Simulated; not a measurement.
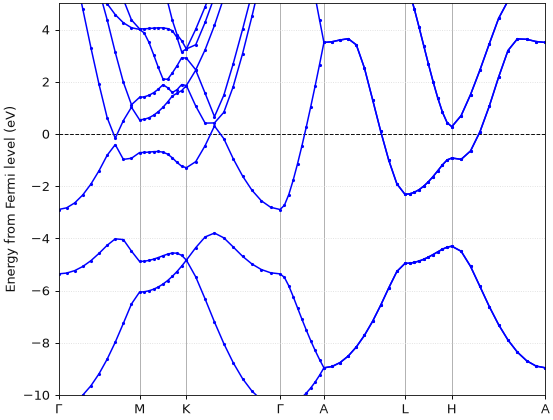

Band structure. Energies are counted from the Fermi level. The path runs straight from each named point to the next.

> Which system does the plot belong to?
A. hcp Tl, space group P6_3/mmc (No. 194), 2 atoms in the cell (a = 3.456 Å, c = 5.525 Å (hexagonal axes)); r2SCAN
B. cubic perovskite-type CsPbBr$_{3}$, space group Pm-3m, 5 atoms in the cell (cubic a = 5.870 Å); PBEsol
C. rocksalt LuN, space group Fm-3m (No. 225), 2 atoms in the primitive cell (cubic a = 4.766 Å); PBEsol

A. A metal: bands cross the Fermi level along this path. At M the nearest levels lie 0.71 eV below and 0.54 eV above the Fermi level. A hexagonal (primitive) lattice: the path Γ–M–K–Γ–A–L–H–A runs through the special points of its Brillouin zone.

Computed with an electronic-structure code: r2SCAN, all-electron LAPW, no spin polarisation, no spin-orbit coupling, 9×9×5 k mesh, Fermi-Dirac smearing of 0.05 eV.

Spin-orbit coupling is left out, which matters for Tl. Bands are joined in order of energy, so crossings between the computed points show as kinks or gaps.

Wall times: PBEsol band structure (2 runs, 2 to 5 atoms), 1.7 to 17 s each on 2 threads; r2SCAN band structure (2 atoms), 20 s on one thread. They ran on various Arm Neoverse and Intel Xeon processors. Each time covers all that its run computed. The hosts were shared, and the program was a development build.
